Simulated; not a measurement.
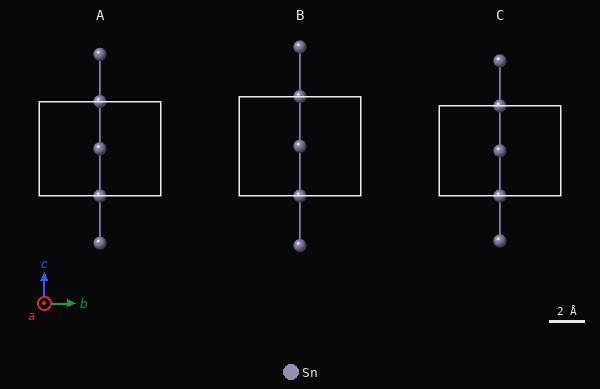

3 geometries from one relaxation of a wire of composition Sn, in shuffled order. A ball-and-stick model of the cell of the calculation, with the vacuum cut short, seen along the a axis.

Case: ladder chain of atoms.

Method: DFT PBE, scalar-relativistic, plane waves, PAW. Settings: plane-wave cutoff 420 eV; k-point mesh 1 × 1 × 13; occupations gaussian; smearing width 0.05 eV; collinear spin; cell relaxed at fixed a, b, alpha, beta, gamma; force threshold 0.01 eV/Å; at most 45 steps.

Put them in the order of the run, from the start to the converged end.

C, A, B. They are steps 0, 1, 5, at +1.140 eV per cell of the calculation, +0.272 eV per cell of the calculation relative to the last. Over 4 accepted moves (5 points after the start) the energy falls by 1.140 eV per cell of the calculation. Largest force component: 1 eV/Å at the start, 0.00038 eV/Å at the end. At 1 point the geometry stayed and the basis and grid were re-selected for the new cell (energy shift of 2.3 meV per cell of the calculation at most each time). The largest moves relative to the structure's centre, 0.081 Å, are those of Sn atoms. Along the periodic axis the drawn cell goes c 5.187 → 5.723 Å (+10.3 %). Some distances before and after: Sn–Sn 2.593 → 2.861 Å, Sn–Sn 2.723 → 2.885 Å. The program noted that the starting moments weren't kept.

Limits of the set-up: the k-point mesh may be coarse for a cell with partly filled bands.

Cost: a run of the PBE cell relaxation behind this (4 atoms in its input) took 38 s of wall time on 2 threads of AMD EPYC 9R45 (Zen 5), with a peak memory of 0.98 GiB. Launch command: `dft run input.yaml --threads 2 --pin off --max-ram 5120MiB --backend cpu --events-out ev --progress --plain --runs-dir out`. The host was shared, and the program was a development build.
